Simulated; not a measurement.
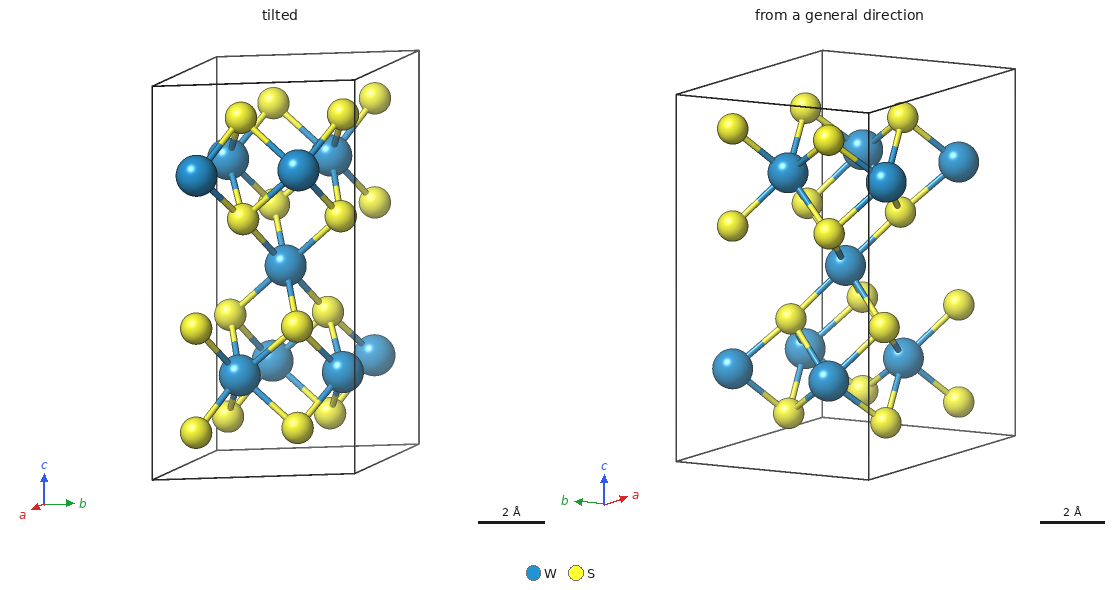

Crystal structure, ball-and-stick style, seen slightly off an axis and from a general direction. The lines enclose the supercell; boundary atoms appear with their images. The host is WS2, in a cell of 24 sites, and the cell carries a charge of +1.

Question: Where does the cell differ from the host, and how?

Answer: An interstitial tungsten atom. It is bonded to six S in a distorted octahedral arrangement at about 2.4 Å. Some metal-metal contacts may not be counted.

Setup: unnamed code, DFT PBE+D3(BJ), scalar-relativistic, plane waves, PAW; an energy cutoff of 420 eV, 3×3×2 k-mesh, Gaussian smearing of 0.01 eV, collinear spins.

Question: Does a spin moment come with the defect?

Answer: Yes, a net moment of 1.4 μB per cell in this solution.

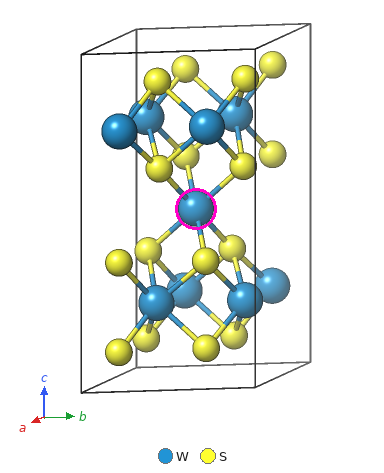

The same cell with a ring at the defect's site.

The atoms were relaxed in the host's cell with DFT PBE+D3(BJ), scalar-relativistic, plane waves, PAW.

The PBE+D3(BJ) relaxation behind this (25 atoms in its input) needed 10 min of wall time on 4 threads of Arm Neoverse V1, with a peak memory of 1.9 GiB. The machine was shared, so the time is rough. The program was a development build.
